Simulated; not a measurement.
Input file:

```
crystal:
  lattice:
    - [-1.974727, 1.974727, 3.014058]
    - [1.974727, -1.974727, 3.014058]
    - [1.974727, 1.974727, -3.014058]
  atoms:
    - { symbol: O, position: [0.875, 0.959798, 0.584798] }
    - { symbol: O, position: [0.375, 0.290202, 0.415202] }
    - { symbol: O, position: [0.040202, 0.625, 0.915202] }
    - { symbol: O, position: [0.709798, 0.125, 0.084798] }
    - { symbol: C, position: [0.0, 0.0, 0.0] }
    - { symbol: C, position: [0.75, 0.25, 0.5] }
hamiltonian:
  xc: pbesol
  pseudopotentials: { kind: paw }
kpoints:
  mp_grid: { grid: [9, 9, 9] }
scf:
  occupations: { method: fermi_dirac, width: 0.05 }
output:
  forces: true
  stress: true
  eigenvalues: true
  write_density: true
  write_potential: true
  elf: true
  volumetric_format: npy
relax:
  f_tol: 0.01
  max_steps: 40
  cell: { stress_tol: 0.05 }
```

Command:

```sh
dft run input.yaml --threads 2 --pin off --max-ram 5632MiB --backend cpu --events-out ev --progress --plain --runs-dir out
```

Below, planes, directions and counts refer to the conventional cell (a = 3.92 Å, b = 3.92 Å, c = 5.94 Å, α = 90.00°, β = 90.00°, γ = 90.00°).

The fields are those of the run's last geometry, not of the input's.

Space group I-42d; a cell that goes back to a database of computed crystals (as listed there, or changed since), not necessarily the ambient phase.

Theory: Kohn-Sham DFT of a periodic cell, PBEsol, built-in PAW.

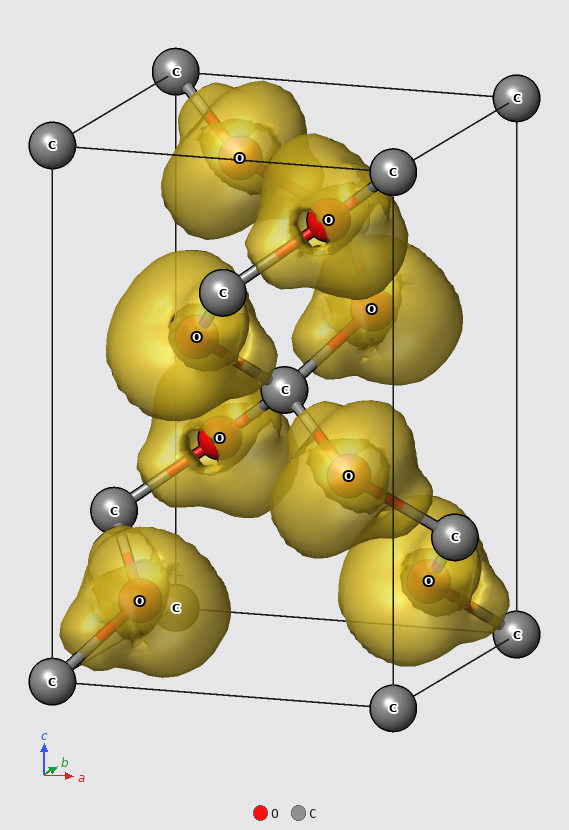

CO2. Isosurface of the electron localisation function at 0.7 (yellow), seen slightly off an axis. Only the valence region is drawn (cores and ρ < 0.01 e/Å³ removed). Sticks mark near contacts.

Core electrons are frozen (PAW), and the valence fields are smoothed inside the atomic spheres.

Q: Where are the electrons localised?

A: The surface consists of eight regions on O in which the atom's valence shell and bonds are merged, counted in one cell of 12 atoms. Regions shared between cells count once. Along the contacts the grid gives the following. C–O (1.39 Å): the ELF peaks at about 0.85 between the atoms, as expected for a shared but strongly polarised pair.

Q: Does the calculation give a band gap?

A: It is gapped, with a Kohn–Sham gap of 7.7 eV on the k-point mesh (the band edges may lie off the mesh, which would make the gap smaller).

The PBEsol cell relaxation behind this (6 atoms in its input) needed 35 s on 2 threads of Arm Neoverse V1, with a peak memory of 0.39 GiB. The host was shared, so the time is rough. The program was a development build.
